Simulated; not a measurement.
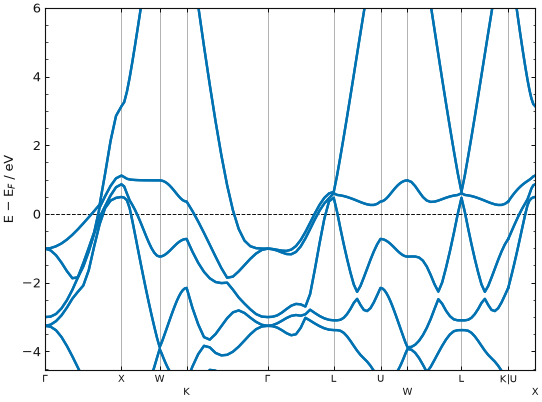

Band structure. Energies are counted from the Fermi level.

Which Bravais lattice do the labels of the path belong to?

A face-centred cubic lattice: the path Γ–X–W–K–Γ–L–U–W–L–K|U–X runs through the special points of its Brillouin zone.

Calculation on fcc Rh, space group Fm-3m (No. 225), 1 atom in the primitive cell; cubic a = 3.796 Å.

PBEsol, built-in PAW, spin-orbit coupling, no magnetisation, 12×12×12 k mesh, 420 eV cutoff, Fermi-Dirac smearing of 0.05 eV.

Metal, semiconductor or insulator?

A metal: 8 spinor bands cross the Fermi level along this path (the two partners of a degenerate pair count as two).

Which levels at L lie nearest to the Fermi level?

At L the nearest levels lie 3.10 eV below and 0.47 eV above the Fermi level.

On which lines of the path do bands cross the Fermi level?

Bands cross the Fermi level on Γ–X, X–W, K–Γ, Γ–L, L–U, W–L, L–K and U–X, and not on W–K and U–W.

The PAW data sets were made with another functional. The cell is at −4 GPa in this functional.

Cost: the PBEsol band structure with spin-orbit coupling behind this took 6.4 s of wall time on 2 threads of Arm Neoverse V1, with a peak memory of 0.36 GiB. Launch command: `dft run input.yaml --threads 2 --pin off --max-ram 5632MiB --backend cpu --events-out ev --progress --plain --runs-dir out`. The host was shared, and the program was a development build.
